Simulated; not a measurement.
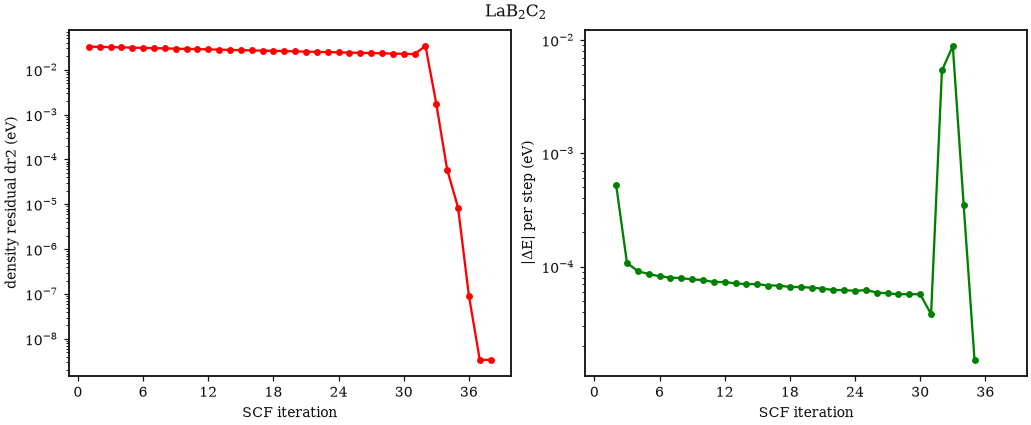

The plot shows the SCF iterations of a calculation: density residual dr2, step-to-step change of the Harris–Foulkes energy. Energy differences below 3 × 10⁻⁶ eV aren't drawn. The starting density is a sum of atomic densities corrected by a trained network.

LaB$_{2}$C$_{2}$ (10 atoms in the cell), run with an electronic-structure code.

```
crystal:
  lattice:
    - [3.8320801623, 0.0, 0.0]
    - [0.0, 3.8320801623, 0.0]
    - [0.0, 0.0, 8.0034707603]
  atoms:
    - { symbol: La, position: [0.0, 0.0, 0.75] }
    - { symbol: La, position: [0.0, 0.0, 0.25] }
    - { symbol: B, position: [0.5, 0.2174650595, 0.0] }
    - { symbol: B, position: [0.2174650595, 0.5, 0.5] }
    - { symbol: B, position: [0.5, 0.7825349405, 0.0] }
    - { symbol: B, position: [0.7825349405, 0.5, 0.5] }
    - { symbol: C, position: [0.1859527127, 0.5, 0.0] }
    - { symbol: C, position: [0.5, 0.8140472873, 0.5] }
    - { symbol: C, position: [0.8140472873, 0.5, 0.0] }
    - { symbol: C, position: [0.5, 0.1859527127, 0.5] }
basis:
  ecutwfc: 420
  ecutrho_ratio: 4
kpoints:
  mp_grid: { grid: [6, 6, 4] }
hamiltonian:
  xc: pbe
scf:
  occupations: { method: gaussian, width: 0.05 }
  mixing: { algorithm: anderson, beta: 0.005, ndim: 1 }
  max_iter: 100
output:
  forces: true
  stress: true
```

Command:
```bash
dft run input.yaml --threads 4 --pin off --max-ram 8192MiB --backend cpu --events-out ev --progress --plain --runs-dir out
```

Was self-consistency reached?

It converged, after 38 iterations. Up to iteration 31 density mixing fails to converge: the residual only creeps down, by about 1 % a step, and is still near 0.022. After iteration 31 the program gave up density mixing and went on by direct minimisation of the free energy, which closed the SCF.

Read the residual at the first and at the last step drawn.

It starts near 0.03 and ends near 3 × 10⁻⁹ eV.

Is anything amiss with this input?

The input holds an odd setting (mixing far too weak). The SCF closed; whether the result suffers can't be told from this run alone.
